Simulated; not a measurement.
## Ge: geometry relaxation

Ge (Ia-3, 8 atoms in the cell), computed with DFT r2SCAN, scalar-relativistic, plane waves, PAW, no spin polarisation.

The structure derives from a Materials Project entry.

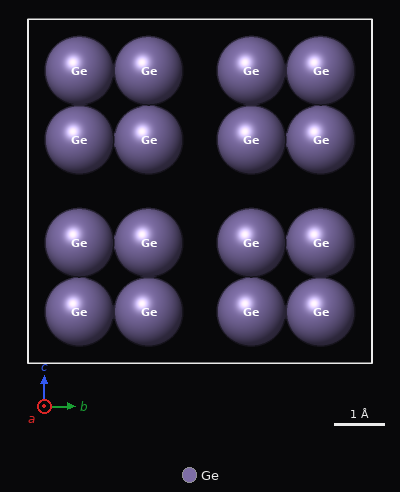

**Figure 1.** The starting structure (spheres-only view of the cell 2 times as large as that of the calculation, set on its symmetry axes, along the a axis). An atom can appear more than once, as a periodic image.

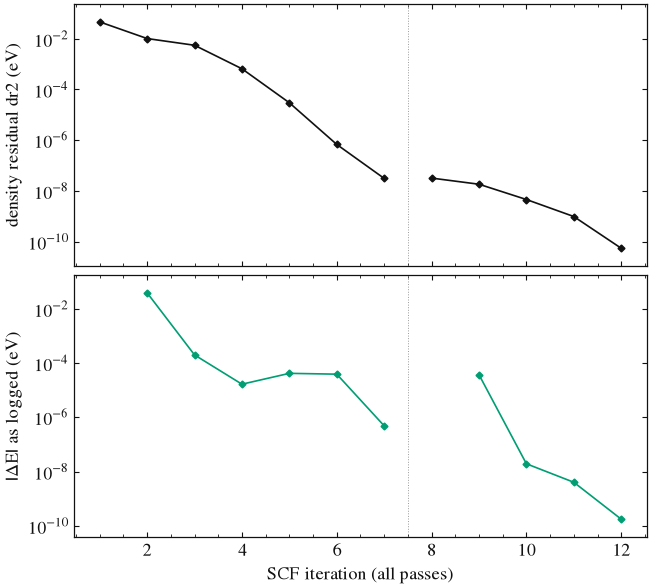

**Figure 2.** Convergence of the self-consistent field: density residual dr2 and size of the energy change against the SCF iteration. The dotted lines part the SCF passes of the relaxation: geometry steps, rejected trials and re-solves on a re-selected basis. The passes take 7 and 5 iterations.

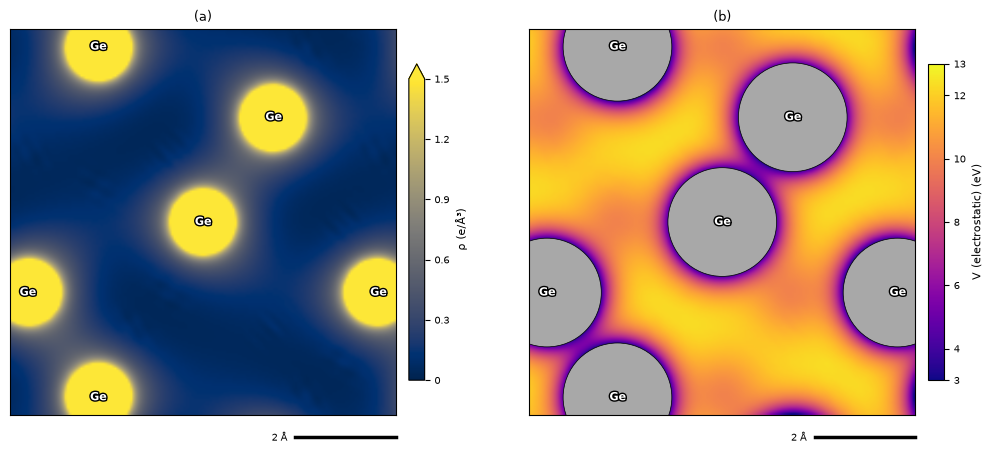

**Figure 3.** (a) valence electron density; (b) electrostatic potential (local pseudopotential plus Hartree) felt by an electron on the (010) plane of the conventional cell. Grey discs, where drawn, cover atomic cores. The section cuts through Ge sites. Ge–Ge (2.51 Å): the density is about 0.46 e/Å³ at the midpoint. Away from the nuclei the density in this plane falls to 0.04 e/Å³ at its lowest. Outside the cores the potential energy rises away from the atoms and is highest about 2.0 Å from the nearest atoms; outside the discs it spans about 9 eV, and its zero is arbitrary. The plotted fields are those of the smooth pseudo-waves, so they aren't physical inside the PAW spheres.

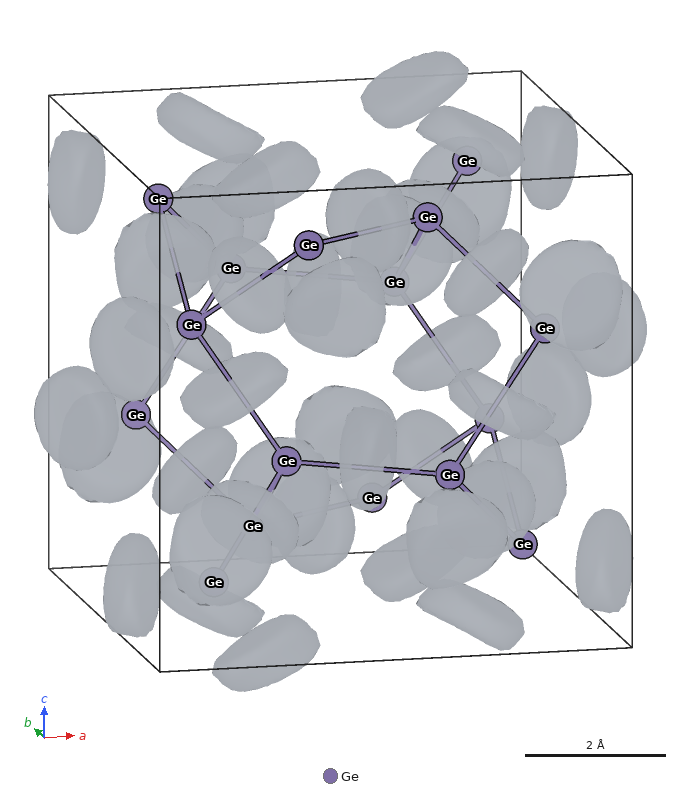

**Figure 4.** Isosurface of the electron localisation function at 0.6 (grey), seen slightly off an axis. Core shells and regions of very low density are left out. Sticks mark near contacts. The outline is the cell set on symmetry axes. Ge–Ge (2.51 Å): the ELF peaks at about 0.75 between the atoms, which marks localised, shared-pair bonding.

The input that produced these results follows, with the program's output.

The input:
```yaml
crystal:
  lattice:
    - [-3.48417028, 3.48417028, 3.48417028]
    - [3.48417028, -3.48417028, 3.48417028]
    - [3.48417028, 3.48417028, -3.48417028]
  atoms:
    - { symbol: Ge, position: [0.5, 0.0, 0.79889908] }
    - { symbol: Ge, position: [0.79889908, 0.5, 0.0] }
    - { symbol: Ge, position: [0.0, 0.79889908, 0.5] }
    - { symbol: Ge, position: [0.70110092, 0.70110092, 0.70110092] }
    - { symbol: Ge, position: [0.5, 0.0, 0.20110092] }
    - { symbol: Ge, position: [0.20110092, 0.5, 0.0] }
    - { symbol: Ge, position: [0.0, 0.20110092, 0.5] }
    - { symbol: Ge, position: [0.29889908, 0.29889908, 0.29889908] }
basis:
  ecutwfc: 500
kpoints:
  mp_grid: { grid: [8, 8, 8] }
hamiltonian:
  xc: r2scan
scf:
  occupations: { method: gaussian, width: 0.1 }
output:
  forces: true
  stress: true
  eigenvalues: true
  write_density: true
  write_potential: true
  elf: true
  volumetric_format: npy
relax:
  adjacent_minimum: "off"
  f_tol: 0.005
  max_steps: 80
  cell: { stress_tol: 0.05 }
```

Run as:
```bash
dft run input.yaml --threads 2 --pin off --max-ram 5120MiB --backend cpu --events-out ev --progress --plain --runs-dir out
```

What the program printed:
```
Engine: dft, x86_64-unknown-linux-gnu
Pseudopotentials: kind: paw
Pseudopotential: Ge, paw, valence charge 14, recommended cutoff 500 eV (meta_gga), Ge.paw
Functional definition: r2SCAN
  parameter k0 = 0.174
  parameter k1 = 0.065
  parameter a1 = 4.9479
  exchange = r2scan_x(k0 = k0, k1 = k1, a1 = a1)
  correlation = r2scan_c
Crystal: 8 atoms, lattice volume = 169.184 Å³
Basis set: ecut = 500 eV, 4213 PW (Γ), exchange–correlation on 180×180×180 points (64 copies of the dense FFT grid, shifted against one another)
Bands: 68, of which v1, the nominal top of the filled ones, is band 56 counted from 1 (55 counted from 0)
Symmetry: 24 space group operations
Space group: Ia-3 (ITA 206), of the structure as read, at distance tolerance 5.5e-5 Å
k-points: 35 of 512
Non-local potential: Ge, projectors of the file, l = 0: 2, l = 1: 2, l = 2: 3, l = 3: 1
PAW form: soft (Blöchl's): semilocal exchange-correlation on the pseudo side does not see the compensation charge
PAW frozen core: Ge, regenerated for the run's functional (the file was generated under x = pbe(κ = 0.804, μ = 0.2195149727645171), c = pbe(β = 0.06672455060314922))
PAW one-centre angular grid: Ge, 590 points (default); XC on 160 Gauss nodes
Initial density: superposition of atomic densities (neutral atoms: chi_scale 0, normalization atom), corrected by the library's trained network
Initial wavefunctions: pseudopotential atomic-orbital guess
Functional: x = r2scan, c = r2scan; τ floored in thin density (d = 2e-4 eV/Å³)
SCF iter   1: F=—  HF=-34421.878099 eV  |F-HF|=—  |Δ(HF+E_count)|=         —  Δρ=7.45e-3  dr2=4.63e-2  dr2_τ=1.53e-2  ethr=1.77e-3  ⟨swp⟩=5.8  Hψ=8310  notcnv=0  defer=18
preconditioner: auto → Kerker (q_TF=auto, 2.547 Å⁻¹)  [metal: Δε(μ)=0.032 eV  Ē_g=23.478 eV  σ=0.100 eV  W_gap=0.18  n_scr=42 (ndim 8)  ℏωp=30.2 eV  f_vac=0.000  D(μ)=1.10/eV (n_scr^D=0)]
SCF iter   2: F=—  HF=-34421.916924 eV  |F-HF|=—  |Δ(HF+E_count)|=   3.88e-2  Δρ=2.62e-3  dr2=1.02e-2  dr2_τ=1.32e-4  ethr=4.13e-5  ⟨swp⟩=2.0  Hψ=4981  notcnv=0  defer=164
SCF iter   3: F=—  HF=-34421.917123 eV  |F-HF|=—  |Δ(HF+E_count)|=   1.99e-4  Δρ=1.86e-3  dr2=5.54e-3  dr2_τ=2.71e-5  ethr=9.10e-6  ⟨swp⟩=1.0  Hψ=2216  notcnv=0  defer=164
SCF iter   4: F=—  HF=-34421.917107 eV  |F-HF|=—  |Δ(HF+E_count)|=   1.66e-5  Δρ=5.34e-4  dr2=6.55e-4  dr2_τ=3.13e-6  ethr=4.95e-6  ⟨swp⟩=2.0  Hψ=2600  notcnv=0  defer=164
SCF iter   5: F=—  HF=-34421.917149 eV  |F-HF|=—  |Δ(HF+E_count)|=   4.17e-5  Δρ=1.08e-4  dr2=2.98e-5  dr2_τ=1.53e-7  ethr=5.84e-7  ⟨swp⟩=2.0  Hψ=2776  notcnv=0  defer=164
SCF iter   6: F=—  HF=-34421.917187 eV  |F-HF|=—  |Δ(HF+E_count)|=   3.89e-5  Δρ=1.66e-5  dr2=6.76e-7  dr2_τ=3.84e-9  ethr=2.66e-8  ⟨swp⟩=2.0  Hψ=2780  notcnv=0  defer=164
SCF iter   7: F=-34421.917188 eV  HF=-34421.917188 eV  |F-HF|=2.47e-8  |Δ(HF+E_count)|=   4.84e-7  Δρ=3.89e-6  dr2=3.09e-8  dr2_τ=3.60e-10  ethr=8.93e-11  ⟨swp⟩=13.6  Hψ=17642  notcnv=0
SCF 1 converged in 7 iterations: F = -34421.917188 eV  dr2 = 3.09e-8
  greatest PAW one-centre occupation: 0.998 electrons in one spin orbital (limit 2), on the Ge atom at site 4 (counted from 0), in its partial waves of l = 2
relax step   1: F+E_penalty+E_count = -34421.91718795 eV  Δ(F+E_penalty+E_count) = +0.000e0 eV  max|allowed force component| = 4.486e-3 eV/Å  Δτ_max = 0.0000 Å  P = -0.020 GPa  Ω = 169.184 Å³  (7 SCF iters, dr2 threshold 1.00e-7 eV, accepted)
Initial density: handed on by an earlier stage of this run
Initial wavefunctions: pseudopotential atomic-orbital guess (no wavefunctions were taken with the density)
iter 1 solved again at ethr=1.79e-7 eV; its pass at ethr=3.10e-3 eV (dr2=2.01e-4 eV) is discarded
SCF iter   1: F=—  HF=-34421.917151 eV  |F-HF|=—  |Δ(HF+E_count)|=         —  Δρ=4.26e-6  dr2=3.18e-8  dr2_τ=4.45e-10  ethr=1.79e-7  ⟨swp⟩=2.1  Hψ=13244  notcnv=0
eigensolver tolerance schedule: the retry pair's looser diagonalisation over-reported the residual by 6305.99 of it (diagonalisation noise at 0.57 of the residual, at the tolerance the schedule requests for it); recorded, not acted on — ethr = c·dr2/N_el stays at c = 1.0e-1
preconditioner: auto → Kerker (q_TF=auto, 2.547 Å⁻¹)  [metal: Δε(μ)=0.029 eV  Ē_g=23.313 eV  σ=0.100 eV  W_gap=0.16  n_scr=42 (ndim 8)  ℏωp=30.2 eV  f_vac=0.000  D(μ)=1.10/eV (n_scr^D=0)]
SCF iter   2: F=—  HF=-34421.917188 eV  |F-HF|=—  |Δ(HF+E_count)|=   3.71e-5  Δρ=2.84e-6  dr2=1.82e-8  dr2_τ=1.19e-10  ethr=2.84e-11  ⟨swp⟩=2.4  Hψ=4366  notcnv=0
SCF iter   3: F=—  HF=-34421.917188 eV  |F-HF|=—  |Δ(HF+E_count)|=   1.93e-8  Δρ=2.07e-6  dr2=4.54e-9  dr2_τ=1.27e-10  ethr=1.63e-11  ⟨swp⟩=2.0  Hψ=4341  notcnv=0
SCF iter   4: F=—  HF=-34421.917188 eV  |F-HF|=—  |Δ(HF+E_count)|=   4.02e-9  Δρ=8.33e-7  dr2=9.67e-10  dr2_τ=3.28e-11  ethr=4.05e-12  ⟨swp⟩=2.0  Hψ=4336  notcnv=0
SCF iter   5: F=-34421.917188 eV  HF=-34421.917188 eV  |F-HF|=0.00e0  |Δ(HF+E_count)|=  1.75e-10  Δρ=1.97e-7  dr2=5.41e-11  dr2_τ=6.48e-13  ethr=1.00e-12  ⟨swp⟩=4.9  Hψ=11802  notcnv=0
SCF 2 converged in 5 iterations: F = -34421.917188 eV  dr2 = 5.41e-11
  greatest PAW one-centre occupation: 0.998 electrons in one spin orbital (limit 2), on the Ge atom at site 7 (counted from 0), in its partial waves of l = 2
relax step   2: F+E_penalty+E_count = -34421.91718796 eV  Δ(F+E_penalty+E_count) = -6.017e-9 eV  max|allowed force component| = 4.464e-3 eV/Å  Δτ_max = 0.0000 Å  P = -0.020 GPa  Ω = 169.184 Å³  stress off target by 1.97e-2 GPa  SCF on the basis re-selected at this cell (its energy is not comparable with the rows above)  (5 SCF iters)
basis re-selected at this cell: Δ(F+E_penalty+E_count) = -6.017e-9 eV, ΔP = +0.000 GPa vs the last step (what re-selecting the basis moved, of the pressure what is left beyond the Pulay correction that the steps carried, after the strain that the cell walked since its last selection, with what the two solves' SCF thresholds leave and, on support functions, any second-order correction that the steps lacked; it is no measure of the basis error at this ecutwfc). This SCF's stress stands 1.97e-2 GPa from its target on what of the cell is left free (relax.cell.stress_tol is 5.00e-2 GPa) and its largest allowed force component is 4.46e-3 eV/Å (relax.f_tol is 5.00e-3 eV/Å): within both
SCF converged after 5 iterations
Free energy (F): -34421.917188 eV
Harris-Foulkes:  -34421.917188 eV  (|F-HF|=0.00e0)
Internal energy: -34421.911681 eV  (E = F + TS)
E sigma→0 (E₀):  -34421.914434 eV
Entropy (-TS):   -0.005507 eV (-0.688 meV/atom)
Fermi energy:    9.356908 eV
--- Per-component energies (eV) ---
  E_band       = -1173.561545
  E_kinetic    = 886.677410
  E_local      = -18819.753332  (includes V_loc(G=0)·N_el)
  E_nonlocal   = 3355.791521
  E_hartree    = 8256.453860
  E_xc         = -552.409843
  E_vxc        = -542.395061  (∫ρ·V_xc dr)
  E_paw        = -16268.752019  (= ΣΔE_a)
  E_vpaw       = -2597.112888  (= ΣTr[D̂ρ^β])
  E_aug_tail   = 0.000115  (compensation charges beyond the density's cutoff)
  E_vtau       = 30.323603  (kinetic-family band-sum trace: ∫τ·v_τ [+ j·A + Jᵃ·Aᵃ] dr)
  E_ewald      = -11271.233266
  E_core_change = -8.686126  (= ΣΔE_core)
  E_smearing   = -0.005507  (= −TS)
  E_closure    = -0.000000  (closes the sum)
  Σ components = -34421.917188   (vs F -34421.917188, Δ=0.00e0)
--- Forces (eV/Å), atoms counted from 1 ---
  atom   1  Ge    -0.00446410    -0.00446410     0.00446410
  atom   2  Ge     0.00446410    -0.00446410    -0.00446410
  atom   3  Ge    -0.00446410     0.00446410    -0.00446410
  atom   4  Ge     0.00446410     0.00446410     0.00446410
  atom   5  Ge     0.00446410     0.00446410    -0.00446410
  atom   6  Ge    -0.00446410     0.00446410     0.00446410
  atom   7  Ge     0.00446410    -0.00446410     0.00446410
  atom   8  Ge    -0.00446410    -0.00446410    -0.00446410
  max |Σ_I F_I| component: 1.04e-17 eV/Å
--- Stress (GPa, compression-positive) ---
       -0.019662       0.000000       0.000000
        0.000000      -0.019662      -0.000000
        0.000000      -0.000000      -0.019662
  P = ⅓ Tr σ = -0.0197 GPa (-0.197 kbar)
--- Band table (eV; the first three rows and the last of 35) ---
  k-point 0: bands = ["-16.2459", "-16.2371", "-16.2371", "-16.2371", "-16.2176", "-16.2176", "-16.2142", "-16.2142", "-16.1706", "-16.1706", "-16.1706", "-16.1101", "-16.1101", "-16.1101", "-16.0787", "-16.0787", "-16.0787", "-16.0606", "-16.0606", "-16.0436", "-16.0436", "-16.0436", "-16.0182", "-16.0182", "-16.0182", "-15.9998", "-15.9754", "-15.9754", "-15.9612", "-15.9612", "-15.9612", "-15.9578", "-15.9578", "-15.9578", "-15.9414", "-15.9414", "-15.9414", "-15.8695", "-15.8695", "-15.8695", "-4.1985", "-0.3897", "0.1258", "0.1258", "0.1258", "2.1090", "2.1090", "2.1090", "4.5644", "4.5644", "5.5622", "5.5622", "5.5622", "7.8553", "7.8553", "8.3200", "11.0507", "11.0507", "11.0507", "13.3400", "13.3400", "13.3400", "14.3736", "14.3736", "14.3736", "16.3571", "16.3571", "16.3571"]
  k-point 1: bands = ["-16.2461", "-16.2398", "-16.2367", "-16.2356", "-16.2146", "-16.2145", "-16.2133", "-16.2122", "-16.1706", "-16.1684", "-16.1657", "-16.1174", "-16.1152", "-16.1125", "-16.0877", "-16.0791", "-16.0710", "-16.0621", "-16.0542", "-16.0496", "-16.0496", "-16.0468", "-16.0260", "-16.0149", "-16.0126", "-15.9892", "-15.9831", "-15.9776", "-15.9669", "-15.9661", "-15.9604", "-15.9550", "-15.9521", "-15.9498", "-15.9417", "-15.9382", "-15.9373", "-15.8712", "-15.8707", "-15.8701", "-4.1070", "-0.6226", "-0.1888", "-0.0554", "0.3187", "1.9917", "2.2978", "2.4189", "4.4495", "4.7138", "5.7749", "5.8869", "6.0017", "7.4281", "7.6096", "8.1729", "10.9755", "11.4832", "11.5447", "12.5563", "12.6121", "13.0489", "14.1160", "14.5772", "14.7621", "15.5554", "15.7548", "15.8021"]
  k-point 2: bands = ["-16.2467", "-16.2438", "-16.2347", "-16.2320", "-16.2140", "-16.2098", "-16.2082", "-16.2001", "-16.1733", "-16.1647", "-16.1530", "-16.1278", "-16.1223", "-16.1191", "-16.1051", "-16.0820", "-16.0697", "-16.0635", "-16.0606", "-16.0573", "-16.0526", "-16.0402", "-16.0315", "-16.0125", "-16.0011", "-15.9974", "-15.9852", "-15.9820", "-15.9696", "-15.9675", "-15.9609", "-15.9517", "-15.9432", "-15.9402", "-15.9393", "-15.9338", "-15.9272", "-15.8760", "-15.8738", "-15.8721", "-3.8340", "-1.2287", "-0.5959", "-0.3833", "0.6186", "1.7242", "2.6696", "3.0690", "4.3887", "5.1895", "6.1065", "6.5825", "6.7248", "7.0060", "7.0349", "8.2201", "10.3180", "10.9192", "11.9156", "12.2182", "12.5727", "12.9109", "13.4251", "13.4859", "14.9883", "14.9984", "15.1448", "16.1214"]
  k-point 34: bands = ["-16.2494", "-16.2494", "-16.2494", "-16.1891", "-16.1891", "-16.1891", "-16.1841", "-16.1841", "-16.1841", "-16.1465", "-16.1338", "-16.1338", "-16.1338", "-16.1161", "-16.1161", "-16.1039", "-16.1039", "-16.1039", "-16.0677", "-16.0677", "-16.0677", "-16.0326", "-16.0326", "-16.0326", "-16.0296", "-16.0296", "-15.9869", "-15.9869", "-15.9869", "-15.9449", "-15.9449", "-15.9449", "-15.9177", "-15.9177", "-15.9088", "-15.9088", "-15.8977", "-15.8977", "-15.8977", "-15.8846", "-2.0112", "-2.0112", "-2.0112", "-0.2800", "-0.2800", "-0.2800", "2.9977", "5.6000", "5.6000", "5.6000", "6.7588", "6.7588", "6.7588", "7.8285", "9.5673", "9.5673", "9.5673", "10.8150", "12.1332", "12.3448", "12.3448", "12.3448", "12.8311", "12.8311", "12.8311", "13.6300", "13.6300", "13.6300"]
--- Relaxed structure (1 steps of the walk, 1 accepted, 1 SCFs on fresh bases) ---
  F+E_penalty+E_count = -34421.91718796 eV   max|allowed force component| = 4.464e-3 eV/Å   (the final SCF, on the basis selected at the relaxed cell)
  cell:  # Å, volume = 169.1835 Å³
    - [-3.48417028, 3.48417028, 3.48417028]
    - [3.48417028, -3.48417028, 3.48417028]
    - [3.48417028, 3.48417028, -3.48417028]
  atoms:
    - { symbol: Ge, position: [0.5000000000000001, 0.0, 0.7988990800000001] }
    - { symbol: Ge, position: [0.7988990800000001, 0.5000000000000001, 0.0] }
    - { symbol: Ge, position: [0.0, 0.7988990800000001, 0.5000000000000001] }
    - { symbol: Ge, position: [0.7011009200000001, 0.7011009200000001, 0.7011009200000001] }
    - { symbol: Ge, position: [0.5000000000000001, 0.0, 0.20110092000000004] }
    - { symbol: Ge, position: [0.20110092000000004, 0.5000000000000001, 0.0] }
    - { symbol: Ge, position: [0.0, 0.20110092000000004, 0.5000000000000001] }
    - { symbol: Ge, position: [0.29889908000000004, 0.29889908000000004, 0.29889908000000004] }
```

Trajectory as extended XYZ (Å, eV, eV/Å), 2 frames, from step=1 to step=2:
```
8
Lattice="-3.4842 3.4842 3.4842 3.4842 -3.4842 3.4842 3.4842 3.4842 -3.4842" Properties=species:S:1:pos:R:3:forces:R:3 step=1 energy=-34421.91719 pressure_GPa=-0.02
Ge    1.0414    4.5256   -1.0414   -0.0045  -0.0045   0.0045
Ge   -1.0414    1.0414    4.5256    0.0045  -0.0045  -0.0045
Ge    4.5256   -1.0414    1.0414   -0.0045   0.0045  -0.0045
Ge    2.4428    2.4428    2.4428    0.0045   0.0045   0.0045
Ge   -1.0414    2.4428    1.0414    0.0045   0.0045  -0.0045
Ge    1.0414   -1.0414    2.4428   -0.0045   0.0045   0.0045
Ge    2.4428    1.0414   -1.0414    0.0045  -0.0045   0.0045
Ge    1.0414    1.0414    1.0414   -0.0045  -0.0045  -0.0045
8
Lattice="-3.4842 3.4842 3.4842 3.4842 -3.4842 3.4842 3.4842 3.4842 -3.4842" Properties=species:S:1:pos:R:3:forces:R:3 step=2 energy=-34421.91719 pressure_GPa=-0.02
Ge    1.0414    4.5256   -1.0414   -0.0045  -0.0045   0.0045
Ge   -1.0414    1.0414    4.5256    0.0045  -0.0045  -0.0045
Ge    4.5256   -1.0414    1.0414   -0.0045   0.0045  -0.0045
Ge    2.4428    2.4428    2.4428    0.0045   0.0045   0.0045
Ge   -1.0414    2.4428    1.0414    0.0045   0.0045  -0.0045
Ge    1.0414   -1.0414    2.4428   -0.0045   0.0045   0.0045
Ge    2.4428    1.0414   -1.0414    0.0045  -0.0045   0.0045
Ge    1.0414    1.0414    1.0414   -0.0045  -0.0045  -0.0045
```

Results in brief:

```json
{"quantity": "outcome", "value": "converged"}
{"quantity": "space group (tolerance 0.01 Å)", "value": "Ia-3 (206)"}
{"quantity": "electrons treated", "value": "112"}
{"quantity": "free energy", "value": "−34421.9172 eV"}
{"quantity": "Fermi energy", "value": "9.357 eV"}
{"quantity": "gap on the k-point mesh", "value": "none (metallic)"}
{"quantity": "pressure", "value": "−0.02 GPa"}
{"quantity": "final volume", "value": "169.18 Å³"}
{"quantity": "largest force (length of the vector) at the end", "value": "0.008 eV/Å"}
{"quantity": "final cell", "value": "a = 6.035 Å, b = 6.035 Å, c = 6.035 Å, α = 109.47°, β = 109.47°, γ = 109.47°"}
{"quantity": "hardware", "value": "2 threads of Intel Xeon @ 2.50GHz (Skylake/Cascade Lake), 189 GiB of memory available, shared host"}
{"quantity": "wall time", "value": "1.8 min (CPU time 3.5 min)"}
{"quantity": "peak memory", "value": "1.1 GiB"}
```
